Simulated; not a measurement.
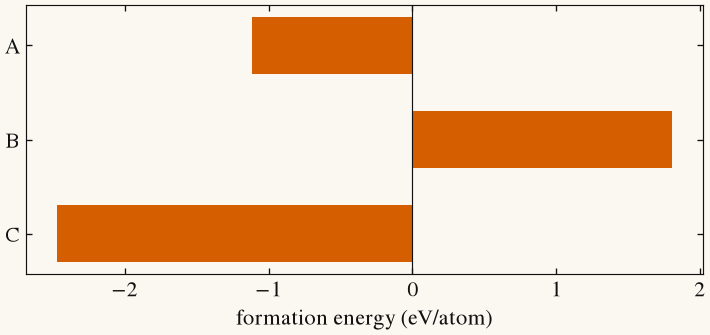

The figure shows the formation energies of the crystals made by putting other elements on the sites of Sn for SnO, space group P4/nmm (No. 129). The labels are replaced by letters. In alphabetical order the cases are: C; Pb; Zr.

The given structure:
```
CELL_PARAMETERS angstrom
3.80529 0.00000 0.00000
0.00000 3.80529 0.00000
0.00000 0.00000 4.75343
ATOMIC_POSITIONS crystal
Sn 0.00000 0.50000 0.24240
Sn 0.50000 0.00000 0.75760
O 0.50000 0.50000 0.00000
O 0.00000 0.00000 0.00000
```

Computed with an electronic-structure code: elements put in turn on all sites of one element of the given relaxed cell, each crystal relaxed again keeping its symmetry; energy over elements is per atom, over the elements' standard states; plane waves with PAW datasets, Γ-centred k mesh; energies extrapolated to zero smearing. Level: PBEsol, no spin polarisation.

wave cutoff 420 eV.

**Which letter stands for which element in place of Sn?**

A: Pb (−1.11 eV/atom); B: C (1.81 eV/atom); C: Zr (−2.47 eV/atom).

Note: a crossing between the sampled k points may be missed.

Run times: 4 timed runs behind this (PBEsol cell relaxation; inputs of 4 atoms) needed 37 s to 2 min of wall time each, on one thread of Arm Neoverse V2 or Intel Xeon Platinum 8259CL (Skylake/Cascade Lake). The hosts were shared, so the times are rough. The program was a development build.
